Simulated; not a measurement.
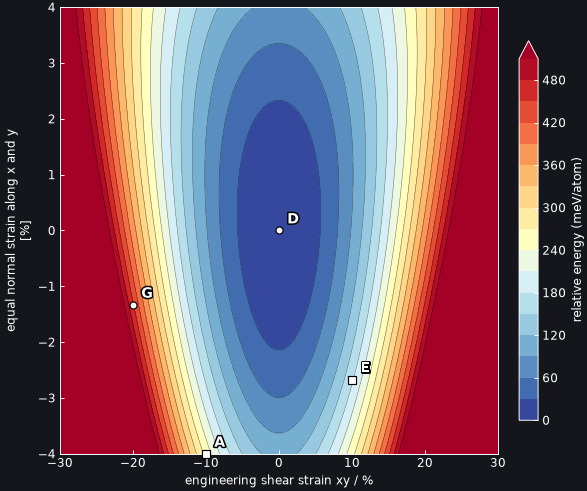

Rh (Fm-3m, No. 225; 1 atom in the cell). 
- The energy is mapped over two homogeneous strains (x, y and z along the cube axes).
- Coordinates scanned: (1) engineering shear strain xy; (2) equal normal strain along x and y.
- Nothing is relaxed (symmetry fixes all fractional coordinates).
- The grid has 7 × 7 points; 28 points were computed and 21 follow by symmetry.
- Points are written as (first, second).
- Energies: meV/atom, counted from the lowest grid point.
- These are results of an electronic-structure code, DFT LDA, scalar-relativistic, plane waves, PAW, not measurements. Settings: cutoff 420 eV, k-mesh 20×20×20, gaussian smearing 0.15 eV, no spin polarisation.

The picture shows filled contours, one colour for all values above the top of the scale, lettered points. Between grid points the surface is interpolated.

Is G the lowest point of the computed grid?

Answer. No. G lies 453 meV/atom above the lowest grid point, which is at (0 %, 0.00 %).

What kind of point is each of D, E, G: minimum, saddle, maximum or slope?

Answer. D: minimum; E: on a slope; G: on a slope. (In these two coordinates alone; a stationary point may lie a little off the grid point.)

Which space group has the cell at each letter?

Answer. A: Immm; D: Fm-3m; E: Immm; G: Immm.

PAW datasets: the set soft_1.

Cost: the run behind this took 9.5 min of wall time on one thread of Arm Neoverse N1. The command was `dft run input.yaml --threads 1 --pin off --max-ram 2048MiB --backend cpu --events-out ev --progress --plain --runs-dir out`. The host was shared, and the program was a development build.
